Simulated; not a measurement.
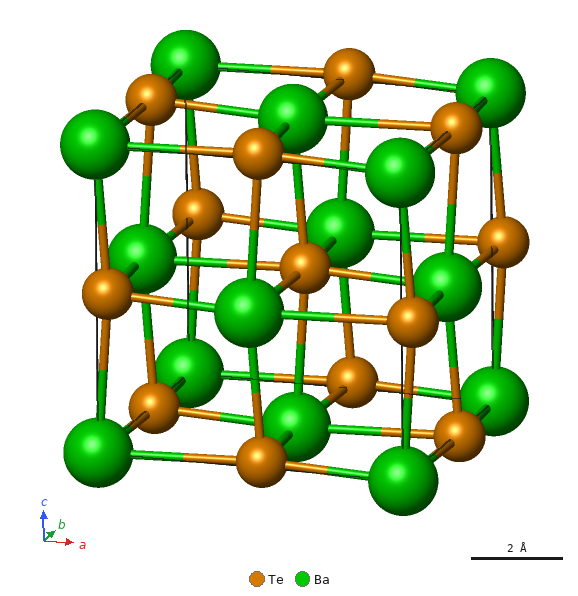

Shown here is a ball-and-stick view of the crystal, taken slightly off an axis. The drawn cell (a repeat of the simulation cell) is drawn as a box.

Size of the cell: a = 7.076 Å, b = 6.942 Å, c = 7.156 Å, α = 91.95°, β = 90.59°, γ = 90.31°.

Bonds shown: Ba–Te up to 4.15 Å (cut-off distances).

**Find the formula by counting the atoms in the cell.**

BaTe. The cell holds 4 Ba, 4 Te, counting shared atoms by their share.

**What is Te bonded to?**

Each Te has six Ba in a distorted octahedral arrangement at about 3.3 to 3.8 Å.

**In how many dimensions do the bonds extend?**

The bonds build a three-dimensional framework.

**If the small displacements are ignored, what structure is it?**

It is a distorted form of a face-centred cubic structure, space group Fm-3m (No. 225) within 0.60 Å: rock salt (NaCl type).

Origin of the cell: a structure as deposited in the Crystallography Open Database. The cell was then strained or its atoms displaced on purpose. It was the input of a calculation with the program.

Run time: the PBEsol single point behind this (2 atoms in its input) took 15 s of wall time on one thread of Intel Xeon Platinum 8375C (Ice Lake), with a peak memory of 0.51 GiB. The host was shared, so the time is rough. The program was a development build.
